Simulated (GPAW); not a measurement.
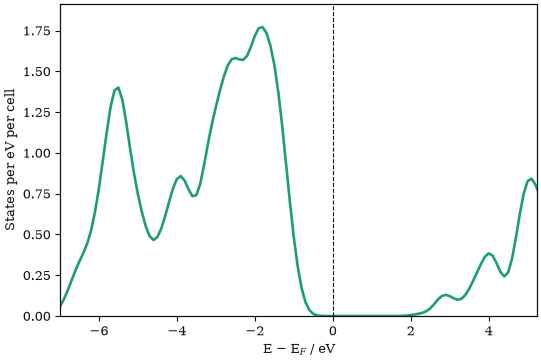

Density of states. Energies are counted from the Fermi level. The DOS curve is built from the levels of the k mesh with Gaussians 0.55 eV wide, which also blur the band edges; ripples of that width can come from the mesh.

The material is zincblende AlN, space group F-43m (No. 216), 2 atoms in the primitive cell; cubic a = 4.368 Å.

Method: LDA, the program's PAW data sets (release 1.2.1) made for this functional, no spin polarisation, no spin-orbit coupling, 10×10×10 k mesh, 800 eV cutoff (GPAW).

Question: Metal or insulator, going by the density of states?

Answer: There is a gap; over the k points computed it is 3.24 eV (indirect; the smallest direct gap on the k mesh is 4.27 eV).

LDA, GGA and most meta-GGA functionals understate gaps. The usual form of AlN is wurtzite.

The LDA band structure behind this (2 atoms in its input) needed 27 s of wall time on one thread of Arm Neoverse V1. The host was shared, so the time is rough.
